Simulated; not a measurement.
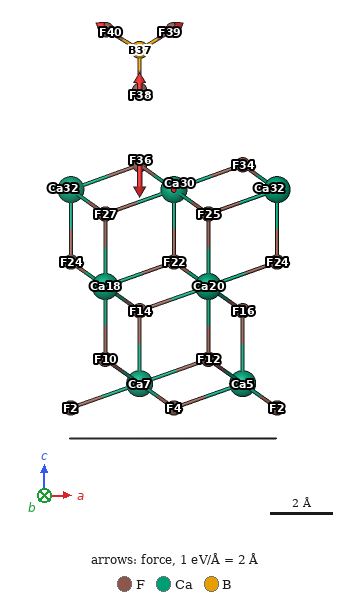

Starting geometry of a slab of composition Ca12BF27 (cut from the Fm-3m phase) with the computed forces as red arrows. Style: ball-and-stick. Shown: the cell of the calculation, outlined in the plane, without the vacuum (origin shifted), along the b axis.

Case: 1 BF3 a cell, donor, over a top F site. The slab is the (1 1 1) face of CaF2 with BF3 on it. 16 atoms are held fixed.

Method: DFT PBE, scalar-relativistic, plane waves, PAW.

The input:
```yaml
crystal:
  lattice:
    - [7.7929342664, 0.0, 0.0]
    - [-3.8964671332, 6.7488790447, 0.0]
    - [0.0, 0.0, 27.9336302299]
  atoms:
    - { symbol: F, position: [0.5, 0.5, 0.2863931374] }
    - { symbol: F, position: [0.5, 0.0, 0.2863931374] }
    - { symbol: F, position: [0.0, 0.5, 0.2863931374] }
    - { symbol: F, position: [0.0, 0.0, 0.2863931374] }
    - { symbol: Ca, position: [0.3333333333, 0.1666666667, 0.3148664513] }
    - { symbol: Ca, position: [0.3333333333, 0.6666666667, 0.3148664513] }
    - { symbol: Ca, position: [0.8333333333, 0.1666666667, 0.3148664513] }
    - { symbol: Ca, position: [0.8333333333, 0.6666666667, 0.3148664513] }
    - { symbol: F, position: [0.6666666667, 0.3333333333, 0.3433397653] }
    - { symbol: F, position: [0.6666666667, 0.8333333333, 0.3433397653] }
    - { symbol: F, position: [0.1666666667, 0.3333333333, 0.3433397653] }
    - { symbol: F, position: [0.1666666667, 0.8333333333, 0.3433397653] }
    - { symbol: F, position: [0.8333333333, 0.6666666667, 0.4002863931] }
    - { symbol: F, position: [0.8333333333, 0.1666666667, 0.4002863931] }
    - { symbol: F, position: [0.3333333333, 0.6666666667, 0.4002863931] }
    - { symbol: F, position: [0.3333333333, 0.1666666667, 0.4002863931] }
    - { symbol: Ca, position: [0.6666666667, 0.3333333333, 0.4286849015] }
    - { symbol: Ca, position: [0.6666666667, 0.8333333333, 0.4286849015] }
    - { symbol: Ca, position: [0.1666666667, 0.3333333333, 0.4286849015] }
    - { symbol: Ca, position: [0.1666666667, 0.8333333333, 0.4286849015] }
    - { symbol: F, position: [0.0, 0.5, 0.4573765123] }
    - { symbol: F, position: [0.0, 0.0, 0.4573765123] }
    - { symbol: F, position: [0.5, 0.5, 0.4573765123] }
    - { symbol: F, position: [0.5, 0.0, 0.4573765123] }
    - { symbol: F, position: [0.1666666667, 0.8333333333, 0.5136344422] }
    - { symbol: F, position: [0.1666666667, 0.3333333333, 0.5136344422] }
    - { symbol: F, position: [0.6666666667, 0.8333333333, 0.5136344422] }
    - { symbol: F, position: [0.6666666667, 0.3333333333, 0.5136344422] }
    - { symbol: Ca, position: [0.0, 0.5, 0.5422439175] }
    - { symbol: Ca, position: [0.0, 0.0, 0.5422439175] }
    - { symbol: Ca, position: [0.5, 0.5, 0.5422439175] }
    - { symbol: Ca, position: [0.5, 0.0, 0.5422439175] }
    - { symbol: F, position: [0.3333333333, 0.6666666667, 0.5713566388] }
    - { symbol: F, position: [0.3333333333, 0.1666666667, 0.5713566388] }
    - { symbol: F, position: [0.8333333333, 0.6666666667, 0.5713566388] }
    - { symbol: F, position: [0.8333333333, 0.1666666667, 0.5713566388] }
    - { symbol: B, position: [0.8333333333, 0.1666666667, 0.7059614133] }
    - { symbol: F, position: [0.8333333333, 0.1666666667, 0.6587065457] }
    - { symbol: F, position: [0.9950841556, 0.2910493979, 0.7295888472] }
    - { symbol: F, position: [0.6715825111, 0.0422839355, 0.7295888472] }
basis:
  ecutwfc: 420
kpoints:
  mp_grid: { grid: [2, 2, 1] }
hamiltonian:
  xc: pbe
scf:
  occupations: { method: gaussian, width: 0.05 }
output:
  forces: true
  eigenvalues: true
relax:
  adjacent_minimum: "off"
  f_tol: 0.04
  max_steps: 100
  constraints: [{ sites: [0, 1, 2, 3, 4, 5, 6, 7, 8, 9, 10, 11, 12, 13, 14, 15] }]
efield:
  axis: 3
  dipole_correction: true
  ramp_width: 0.04
```

Launched with:
```bash
dft run input.yaml --threads 4 --pin off --max-ram 10240MiB --backend cpu --events-out ev --progress --plain --runs-dir out
```

Question: What follows when this structure is relaxed?

Answer: It isn't relaxed: the largest force vector, on F36, is 0.54 eV/Å. The final displacements follow the starting forces only in part (cosine between the two patterns 0.38). The largest moves, 1.05 Å, are those of B37, F38, F39 and F40. F39 goes along the normal (+c). By element the largest moves are F 1.05 Å, B 1.05 Å, Ca 0.01 Å. The lattice vectors keep their values. Some distances before and after: Ca17–F28 2.373 → 2.369 Å, B37–F38 1.320 → 1.324 Å. The energy falls by 0.130 eV per cell of the calculation in 9 accepted moves (11 points after the start). The largest force component goes from 0.54 to 0.017 eV/Å. The line search rejected the trial steps at points 3, 9 of the run, counted from 0. The forces were under the threshold at step 4, but the run went on from there.

Limits of the set-up: the periodic images lie only 7.8 Å apart, so the values are limited by the cell's size.

The PBE relaxation behind this (40 atoms in its input) took 2.3 min on 4 threads of Intel Xeon 6975P-C (Granite Rapids), with a peak memory of 4.7 GiB. The host was shared, so the time is rough. The program was a development build.
